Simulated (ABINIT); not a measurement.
One cell, run at 4 values of the k-point mesh.
Cu₃N (Pm-3m, 4 atoms in the cell); Kohn-Sham DFT of a periodic cell, PBE, JTH PAW PBE v2.0 in ABINIT 10.8.3; cutoff 680.28 eV, Fermi–Dirac smearing of 0.05 eV.
ΔE is the free energy less its value at the densest setting, 9×9×9.
Dashed lines or grey bands mark the tolerance: 1 meV/atom.
On logarithmic panels, open markers lie below the reference value and filled ones above.
Values: 3×3×3, 4×4×4, 6×6×6 and 9×9×9.

### How do the results converge (to 1 meV/atom and 0.1 GPa)?

The free energy at the last setting but one, 6×6×6, is still more than 1 meV/atom from the densest setting's value, so the scan doesn't show it converged. It is off by 20 meV/atom at 3×3×3, 15 meV/atom at 4×4×4 and 2.7 meV/atom at 6×6×6. The pressure at the last setting but one, 6×6×6, is still more than 0.1 GPa from the densest setting's value, so the scan doesn't show it converged. It is 1.32 GPa at 3×3×3, 2.52 GPa at 4×4×4, 2.10 GPa at 6×6×6 and 1.95 GPa at 9×9×9. The system has a gap at this level.

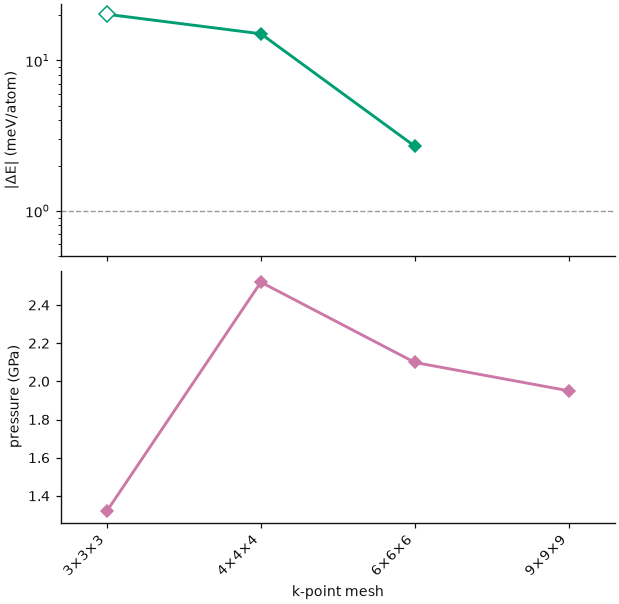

Timing: 4 timed runs behind this (PBE single point; inputs of 4 atoms) needed 22 s to 2.8 min of wall time each, on one thread of Arm Neoverse V1. Launch command: `abinit run.abi > log 2>&1`. The hosts were shared, so the times are rough.
